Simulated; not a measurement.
System: MnPd.

```
Mn Pd
1.0
     3.11013    0.00000    0.00000
     0.00000    3.11013    0.00000
     0.00000    0.00000    3.11013
Mn Pd
1 1
Cartesian
  0.0000 0.0000 0.0000
  1.5551 1.5551 1.5551
```

Space group Pm-3m; a cell that goes back to a database of computed crystals (as listed there, or changed since), not necessarily the ambient phase; spin-polarised.

Computed with DFT PBE, scalar-relativistic, plane waves, PAW.

**What will maps of the valence pseudo-density, electron localisation function and spin density show?**

Mn–Pd (2.69 Å): ρ at the midpoint is about 0.28 e/Å³; the ELF is about 0.25 at the midpoint; no localised pair shows between them.
The largest spin moments sit on Mn: +4.0 μB in one cell of 2 atoms, with smaller moments on Pd (up to +0.38 μB): parallel main moments, as the calculation's own cell holds one site of this kind. The cell of the calculation (2 atoms) carries 4.5 μB of net spin moment.

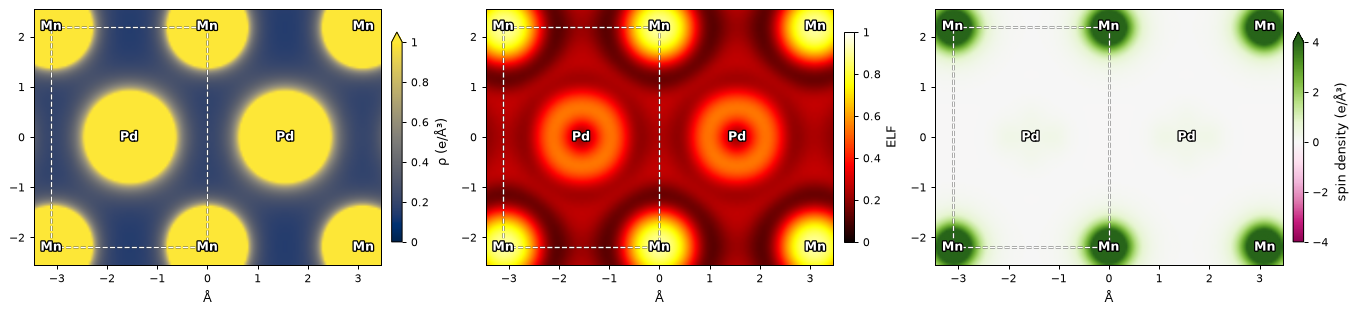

Computed valence pseudo-density, electron localisation function and spin density on the (101) plane of the conventional cell, in this order. 

The density is the valence pseudo-density of a PAW calculation; it isn't the true density close to the nuclei.

Timing: a run of the PBE single point behind this (2 atoms in its input) needed 6.1 s on one thread of AMD EPYC 9B45 (Zen 5), with a peak memory of 0.47 GiB. Launch command: `dft run input.yaml --threads 1 --pin off --max-ram 2560MiB --backend cpu --events-out ev --progress --plain --runs-dir out`. The host was shared, and the program was a development build.
